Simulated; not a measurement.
C: several calculations on one system

**1. Relaxation**

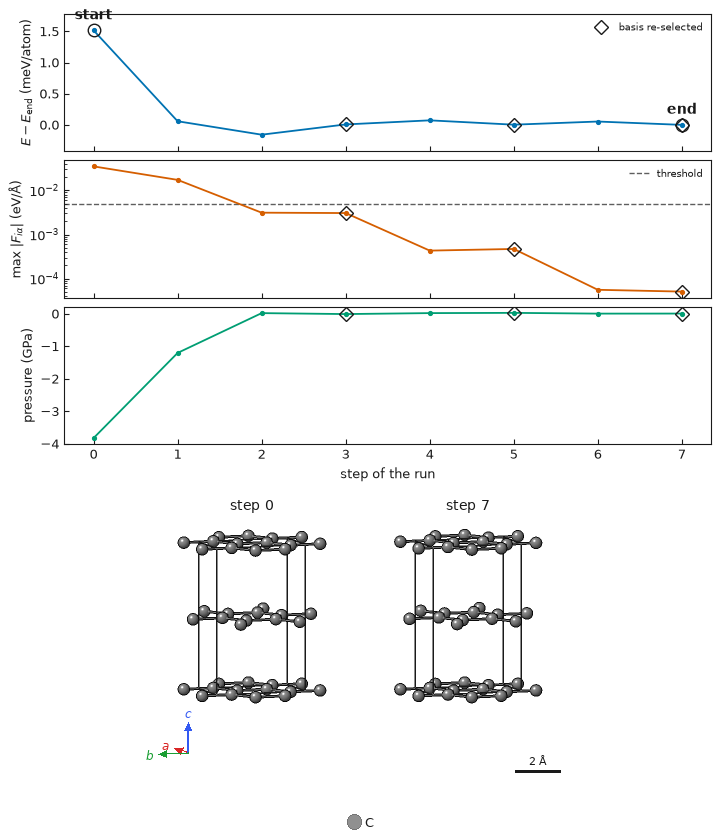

First and last geometry of a relaxation of solid C (set up in Fmmm), with the history of the run. Style: ball-and-stick. Shown: the conventional cell (4 times the calculation's cell), from a free direction. Lengths and directions refer to the drawn axes.

Method: DFT LDA, scalar-relativistic, plane waves, PAW.

Input file:
```yaml
crystal:
  lattice:
    - [0.0, 2.127, 3.348]
    - [1.228, 0.0, 3.348]
    - [1.228, 2.127, 0.0]
  atoms:
    - { symbol: C, position: [0.16667, 0.83333, 0.16667] }
    - { symbol: C, position: [0.83333, 0.16667, 0.83333] }
basis:
  ecutwfc: 420
kpoints:
  mp_grid: { grid: [14, 14, 14] }
hamiltonian:
  xc: lda
scf:
  occupations: { method: gaussian, width: 0.02 }
output:
  forces: true
  stress: true
  eigenvalues: true
  write_density: true
  write_potential: true
  elf: true
  volumetric_format: npy
relax:
  adjacent_minimum: "off"
  f_tol: 0.005
  max_steps: 80
  cell: { stress_tol: 0.05 }
```

Launched with:
```bash
dft run input.yaml --threads 1 --pin off --max-ram 2560MiB --backend cpu --events-out ev --progress --plain --runs-dir out
```

**What do the curves and the structures tell?**

It converged. The energy falls by 1.5 meV per atom in 4 accepted moves (7 points after the start). Largest force component: 0.035 eV/Å at the start, under 0.0001 eV/Å at the end. The pressure goes from −3.82 to 0.01 GPa. At 3 points the geometry stayed and the basis and grid were re-selected for the new cell (energy shift of 0.2 meV per atom at most each time). The atoms keep their places relative to the cell (all moves are under 0.005 Å). Cell: a 2.456 → 2.445 Å (−0.5 %), b 4.254 → 4.234 Å (−0.5 %), c 6.696 → 6.737 Å (+0.6 %). Volume −0.3 %. Among the contacts that change: C1–C2 1.418 → 1.411 Å. The space group stays Fmmm (No. 69).

**2. Scan**

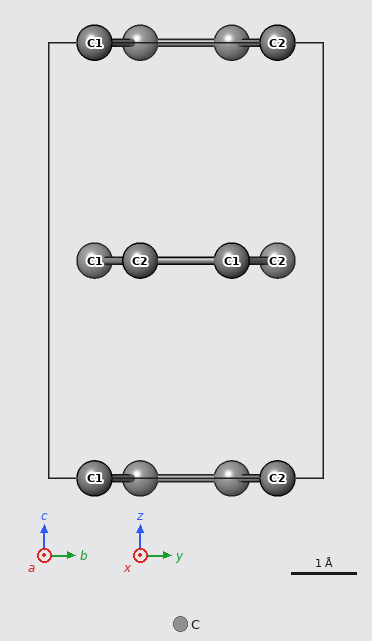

Solid C (Fmmm): the ratio of the cell's length along z to its lengths across, counted as 1 for the reference, is changed at fixed volume (a c/a path), with the atoms kept at their fractional coordinates. x, y and z are the Cartesian axes of the input. The picture shows the reference cell. Style: ball-and-stick. Shown: the conventional cell (4 times the calculation's cell), repeated 1 × 1 × 1 with one cell outlined, along the a axis. Lengths and directions refer to the drawn axes.

Level of theory: DFT LDA, scalar-relativistic, plane waves, PAW. Set-up: plane-wave cutoff 420 eV; k-point mesh 18 × 18 × 18; occupations gaussian; smearing width 0.03 eV; no spin polarisation. Energies (free energies at the smearing named) are counted from the relaxed crystal.

```
C
1.0
     0.00000    2.11665    3.35975
     1.22278    0.00000    3.35975
     1.22278    2.11665    0.00000
C
2
Direct
  0.16671 0.83329 0.16671
  0.83329 0.16671 0.83329
```

What energies does the calculation give (the relative ratio: 0.80, 0.85, 0.92, 0.96, 1.00, 1.05, 1.10, 1.20, 1.30)?

| axial ratio over its reference value | energy change (meV/atom) |
| --- | --- |
| 0.80 | 383 |
| 0.85 | 207 |
| 0.92 | 56 |
| 0.96 | 14 |
| 1.00 | 0 |
| 1.05 | 20 |
| 1.10 | 77 |
| 1.20 | 293 |
| 1.30 | 626 |

Of the computed points the lowest is at the relative ratio 1.00, 0 meV/atom. At the ends of the scan the energy is 383 meV/atom (0.80) and 626 meV/atom (1.30). The distortion keeps the space group Fmmm. At the relative ratio 1.30 the cell of the drawing goes a 2.446 → 2.241 Å, b 4.233 → 3.879 Å, c 6.719 → 8.004 Å.

**3. Scan**

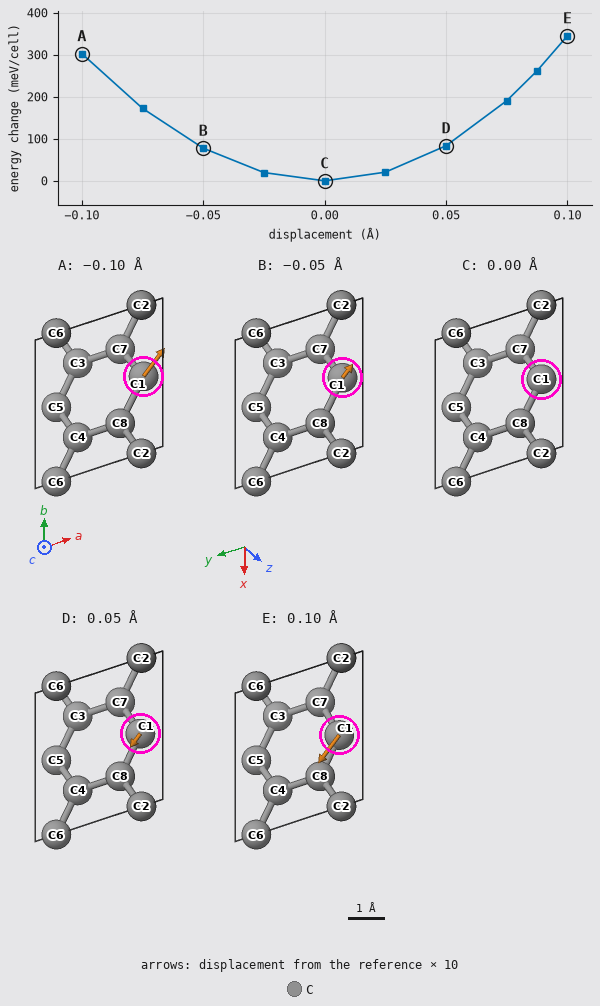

A scan of solid C (Fmmm): C1 (one in each cell of 8 atoms) is moved along Cartesian [1 1 0], all else fixed. The lettered frames are marked on the plot. A ball-and-stick model of the cell of the calculation, seen along the c axis. The ringed atoms are those of the scanned coordinate. Orange arrows: displacements from the reference.

Level of theory: DFT LDA, scalar-relativistic, plane waves, PAW. Set-up: plane-wave cutoff 420 eV; k-point mesh 10 × 10 × 10; occupations gaussian; smearing width 0.03 eV; no spin polarisation. Energies (free energies at the smearing named) are counted from the relaxed crystal.

Q: Read off the main features of the energy profile.

A: Of the computed points the lowest is at the displacement 0.00 Å, 0 meV/cell. At the ends of the scan the energy is 303 meV/cell (−0.10 Å) and 345 meV/cell (0.10 Å). A fit over the points gives a curvature at zero of about 64 eV/Å². The well is nearly symmetric. At the highest point the shortest interatomic distance is 1.31 Å, against 1.41 Å in the reference. The distortion takes the space group from Fmmm to Cm.

Wall times, where recorded: LDA single point (19 runs, 2 to 8 atoms), 6.4 to 37 s each on one thread of Arm Neoverse V2; LDA cell relaxation (2 atoms), 38 s on one thread of Intel Xeon Platinum 8488C (Sapphire Rapids). The times give a sense of scale, and aren't a controlled comparison. The hosts were shared with other jobs. The program was a development build.
